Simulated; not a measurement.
## Energy of WB along an even scaling of the cell

System: WB (Cmcm, 4 atoms in the cell).
Method: Kohn-Sham DFT of a periodic cell, LDA, built-in PAW, no spin polarisation.

The 5 runs differ only in the geometry, by an even scaling of the cell at fixed fractional positions. The structure derives from a Materials Project entry.

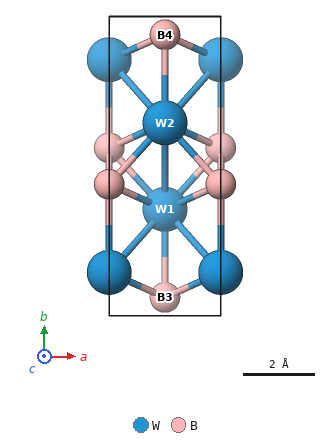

Figure 1. The structure of run 3 (ball-and-stick view of the cell 2 times as large as that of the calculation, set on its symmetry axes, along the c axis; atoms are numbered from 1 in the order of the input).

## Input of run 3
```yaml
crystal:
  lattice:
    - [1.5913759417, -4.2692033574, 0.0]
    - [1.5913759417, 4.2692033574, 0.0]
    - [0.0, 0.0, 3.1156246239]
  atoms:
    - { symbol: W, position: [0.14461477, 0.85538523, 0.25] }
    - { symbol: W, position: [0.85538523, 0.14461477, 0.75] }
    - { symbol: B, position: [0.43897816, 0.56102184, 0.25] }
    - { symbol: B, position: [0.56102184, 0.43897816, 0.75] }
hamiltonian:
  xc: lda
  pseudopotentials: { kind: paw }
kpoints:
  mp_grid: { grid: [9, 9, 9] }
scf:
  occupations: { method: fermi_dirac, width: 0.05 }
output:
  forces: true
  stress: true
  eigenvalues: true
```

Command:
```bash
dft run input.yaml --threads 2 --pin off --max-ram 5632MiB --backend cpu --events-out ev --progress --plain --runs-dir out
```

Run 4 differs from it as follows:
```diff
-    - [1.5913759417, -4.2692033574, 0.0]
-    - [1.5913759417, 4.2692033574, 0.0]
-    - [0.0, 0.0, 3.1156246239]
+    - [1.6017098412, -4.2969262339, 0.0]
+    - [1.6017098412, 4.2969262339, 0.0]
+    - [0.0, 0.0, 3.1358565195]
```

## Results, with one run withheld

```tsv
run	volume per atom (Å³)	free energy per atom, from the lowest run given (meV)	pressure (GPa)
1	9.754	12.99	13.55
2	10.169	0.00	−2.94
3	10.584	25.51	−16.29
4	10.791	?	?
5	10.999	82.17	−27.07
```

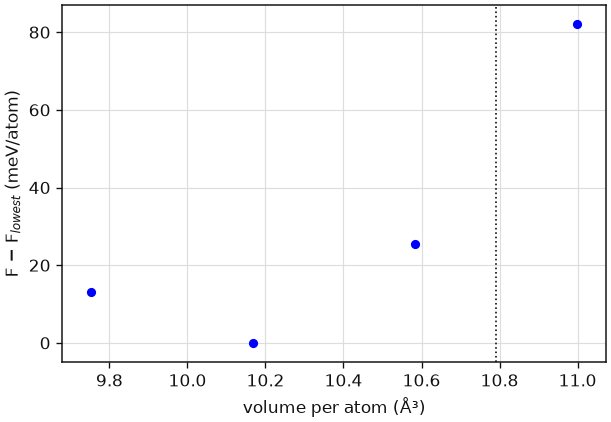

Figure 2. Free energy per atom of the runs given; the dotted line marks run 4.

Fit the runs given and predict run 4.

A quadratic polynomial in V^(−2/3) (the Birch–Murnaghan form), fitted to the 4 runs given, misses them by at most 0.04 meV per atom. With x = V^(−2/3) − 0.21043 Å⁻², it reads F = 7.41 − 4325.9 x + 5.7674e+05 x² (meV per atom). At run 4 it gives 50.24 meV per atom, and the run itself gives 50.35. The slope of the fit gives a pressure −dF/dV of −21.97 GPa there, and the run prints −21.97 GPa. The fit has its minimum at 10.089 Å³ per atom, where V d²F/dV² gives 373 GPa. Cell shape and fractional positions are held, so this is the stiffness under even scaling; the relaxed bulk modulus wasn't computed.

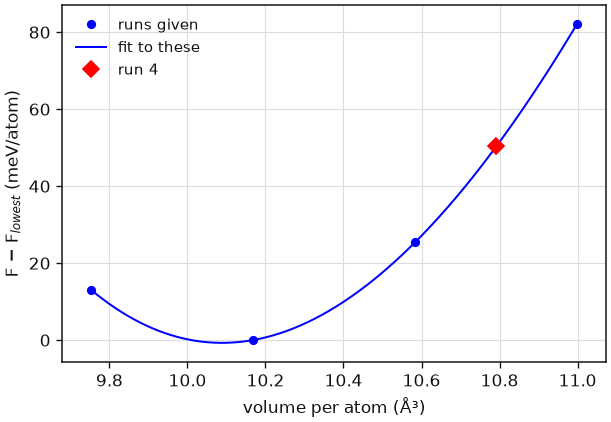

Figure 3. The fit and the withheld run.

## Output, shortened to warnings, some set-up lines, iterations and results (run 4)
```
Basis set: ecut = 420 eV, 841 PW (Γ)
Symmetry: 8 space group operations
k-points: 125 of 729
Initial density: superposition of atomic densities (neutral atoms: chi_scale 0, normalization atom), corrected by the library's trained network
[...]
SCF iter   1: F=—  HF=-20560.695522 eV  |F-HF|=—  |Δ(HF+E_count)|=         —  Δρ=8.03e-3  dr2=4.09e-2  ethr=1.77e-3  ⟨swp⟩=5.8  Hψ=12341  notcnv=0
SCF iter   2: F=—  HF=-20560.687714 eV  |F-HF|=—  |Δ(HF+E_count)|=   7.81e-3  Δρ=4.36e-3  dr2=1.12e-2  ethr=1.20e-4  ⟨swp⟩=1.2  Hψ=3684  notcnv=0  defer=3
SCF iter   3: F=—  HF=-20560.684877 eV  |F-HF|=—  |Δ(HF+E_count)|=   2.84e-3  Δρ=5.09e-4  dr2=7.76e-5  ethr=3.29e-5  ⟨swp⟩=2.0  Hψ=3674  notcnv=0  defer=3
SCF iter   4: F=—  HF=-20560.684865 eV  |F-HF|=—  |Δ(HF+E_count)|=   1.18e-5  Δρ=5.70e-5  dr2=8.93e-7  ethr=2.28e-7  ⟨swp⟩=2.1  Hψ=3940  notcnv=0  defer=3
SCF iter   5: F=-20560.684865 eV  HF=-20560.684865 eV  |F-HF|=2.29e-8  |Δ(HF+E_count)|=   1.07e-7  Δρ=8.58e-6  dr2=3.83e-8  ethr=2.63e-9  ⟨swp⟩=2.1  Hψ=3946  notcnv=0  defer=3
SCF iter   6: F=-20560.684865 eV  HF=-20560.684865 eV  |F-HF|=3.06e-10  |Δ(HF+E_count)|=   7.14e-9  Δρ=1.47e-6  dr2=7.80e-10  ethr=1.13e-10  ⟨swp⟩=3.0  Hψ=9256  notcnv=0
SCF 1 converged in 6 iterations: F = -20560.684865 eV  dr2 = 7.80e-10
SCF converged after 6 iterations
Free energy (F): -20560.684865 eV
Harris-Foulkes:  -20560.684865 eV  (|F-HF|=3.06e-10)
Internal energy: -20560.672285 eV  (E = F + TS)
E sigma→0 (E₀):  -20560.678575 eV
Entropy (-TS):   -0.012580 eV (-3.145 meV/atom)
Fermi energy:    20.518442 eV
--- Per-component energies (eV) ---
  E_band       = -163.308602
  E_kinetic    = 1001.451554
  E_local      = -1358.090348  (includes V_loc(G=0)·N_el)
  E_nonlocal   = 34.383864
  E_hartree    = 491.083971
  E_xc         = -595.695773
  E_vxc        = -556.156305  (∫ρ·V_xc dr)
  E_paw        = -16764.429564  (= ΣΔE_a)
  E_vpaw       = -267.065265  (= ΣTr[D̂ρ^β])
  E_aug_tail   = -0.000118  (compensation charges beyond the density's cutoff)
  E_ewald      = -3370.033845
  E_core_change = 0.657974  (= ΣΔE_core)
  E_smearing   = -0.012580  (= −TS)
  E_closure    = 0.000000  (closes the sum)
  Σ components = -20560.684865   (vs F -20560.684865, Δ=0.00e0)
--- Forces (eV/Å), atoms counted from 1 ---
  atom   1  W     -0.00000000     0.13244772    -0.00000000
  atom   2  W      0.00000000    -0.13244772     0.00000000
  atom   3  B     -0.00000000    -0.06158667    -0.00000000
  atom   4  B      0.00000000     0.06158667     0.00000000
  max |Σ_I F_I| component: 1.11e-16 eV/Å
--- Stress (GPa, compression-positive) ---
      -21.737724       0.000000       0.000000
        0.000000     -21.898807      -0.000000
        0.000000      -0.000000     -22.269392
  P = ⅓ Tr σ = -21.9686 GPa (-219.686 kbar)
```

Notes: Spin–orbit coupling is left out, which matters for W.
